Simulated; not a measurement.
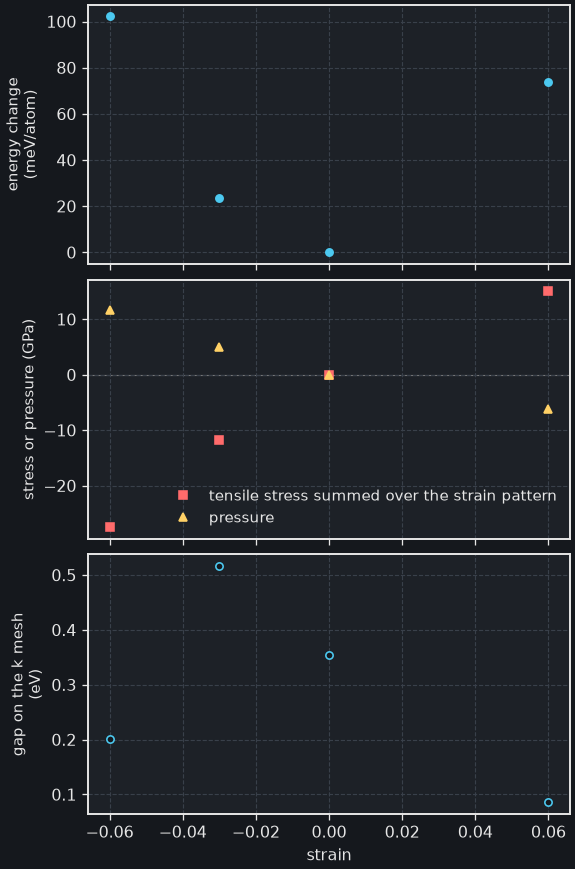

The picture above shows the energy change, tensile stress summed over the strain pattern, pressure and gap on the k mesh against strain for Ge, space group Fd-3m (No. 227).

The given structure:
```
CELL_PARAMETERS angstrom
0.00000 2.83750 2.83750
2.83750 0.00000 2.83750
2.83750 2.83750 0.00000
ATOMIC_POSITIONS crystal
Ge 0.50000 0.50000 0.50000
Ge 0.75000 0.75000 0.75000
```

Computed with an electronic-structure code: homogeneous strain of a crystal along one Voigt pattern with engineering shear, fractional coordinates fixed, by plane-wave density functional theory with PAW datasets, free energies less that of the undisturbed cell, pressure positive in compression; scalar-relativistic. Level: r2SCAN, no spin polarisation.

- wave cutoff: 500 eV
- k mesh: 10×10×10
- occupations: Gaussian
- smearing width: 0.03 eV
- k shift: (0, 0, 0) (mesh steps)
- start: relaxed
- strain pattern: (1, 1, 0, 0, 0, 0) (xx yy zz yz xz xy with engineering shear)

The points at strain 0.015 and 0.045 are left out of the plot. What values does the calculation give there?

```json
{"strain": "0.015", "energy change (meV/atom)": "5", "tensile stress summed over the strain pattern (GPa)": "4.7", "pressure (GPa)": "-2.0", "gap on the k mesh (eV)": "0.012"}
{"strain": "0.045", "energy change (meV/atom)": "43", "tensile stress summed over the strain pattern (GPa)": "12.1", "pressure (GPa)": "-5.0", "gap on the k mesh (eV)": "0.221"}
```

Time and hardware: 6 of the runs behind this (r2SCAN single point; inputs of 2 atoms) took 9.7 to 18 s of wall time each (median 16 s), on one thread of Intel Xeon at 2.5 GHz (Skylake/Cascade Lake). Launch command: `dft run input.yaml --threads 1 --pin off --max-ram 2560MiB --backend cpu --events-out ev --progress --plain --runs-dir out`. The hosts were shared with other jobs. The program was a development build.
